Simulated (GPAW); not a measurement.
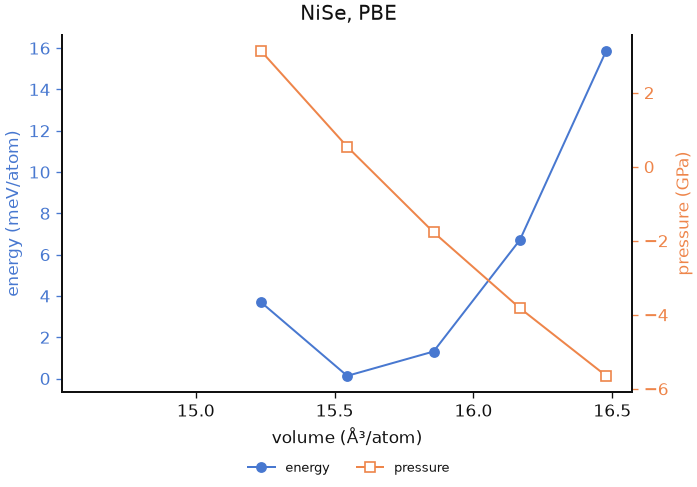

The plot gives the computed energy and pressure against volume for NiSe, space group P6_3/mmc (No. 194).

Structure:
```
Se Ni
1.0
     3.66130    0.00000    0.00000
    -1.83065    3.17078    0.00000
     0.00000    0.00000    5.35620
Se Ni
2 2
Direct
  0.66667 0.33333 0.75000
  0.33333 0.66667 0.25000
  0.00000 0.00000 0.50000
  0.00000 0.00000 0.00000
```

How it was computed, with GPAW 26.7.0: PAW DFT in plane waves, on a grid or in atomic orbitals, collinear spins; energies at scaled volumes of the given cell, shape and fractions fixed, counted from the fit's minimum, third-order Birch-Murnaghan fit. Level: PBE, collinear spin.

- k mesh: 8×8×5
- occupations: Fermi–Dirac
- smearing width: 0.05 eV
- potentials: GPAW PAW data sets (gpaw data 1.2.1)
- wave cutoff: 600 eV
- program settings: basis pw

The points at volume 14.61 Å³/atom and 14.92 Å³/atom are left out of the plot. What values does the calculation give there?

| volume (Å³/atom) | energy (meV/atom) | pressure (GPa) |
| --- | --- | --- |
| 14.61 | 27.48 | 9.30 |
| 14.92 | 12.60 | 6.04 |

Limits of the calculation: shape and atomic fractions are frozen while scaling, which makes layered, chain and framework solids too stiff.

Run time: the PBE equation of state behind this (4 atoms in its input) took 26 min of wall time on one thread of Arm Neoverse V1. The host was shared, so the time is rough.
